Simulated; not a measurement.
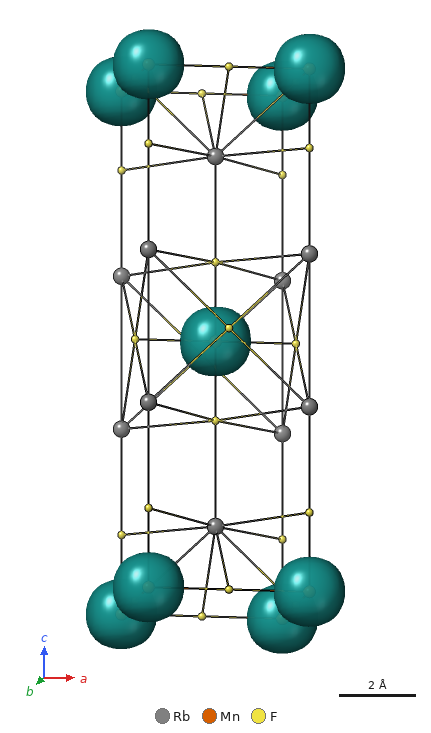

The picture shows: Rb$_{2}$MnF$_{4}$. Isosurface of the spin density at +0.2 e/Å³ (teal), seen at an oblique angle. Sticks mark near contacts.

Space group I4/mmm; a structure from a database of computed crystals, not necessarily the ambient phase; started from the database_139 prototype, which need not be the ambient phase; spin-polarised.

Method: DFT PBE, scalar-relativistic, plane waves, PAW.

Core electrons are frozen (PAW), and the valence fields are smoothed inside the atomic spheres.

> Which atoms carry the moments, and with what signs?

The spin density sits on Mn: +4.2 μB (×2) in one cell of 14 atoms, with smaller moments on other sites: F (up to +0.07 μB): parallel moments, as they must be, since the calculation's own cell holds one magnetic site. The cell of the calculation (7 atoms) carries 5.0 μB of net spin moment.

The PBE cell relaxation behind this (7 atoms in its input) took 9.9 min of wall time on one thread of Intel Xeon Platinum 8259CL (Skylake/Cascade Lake), with a peak memory of 0.99 GiB. The host was shared, so the time is rough. The program was a development build.
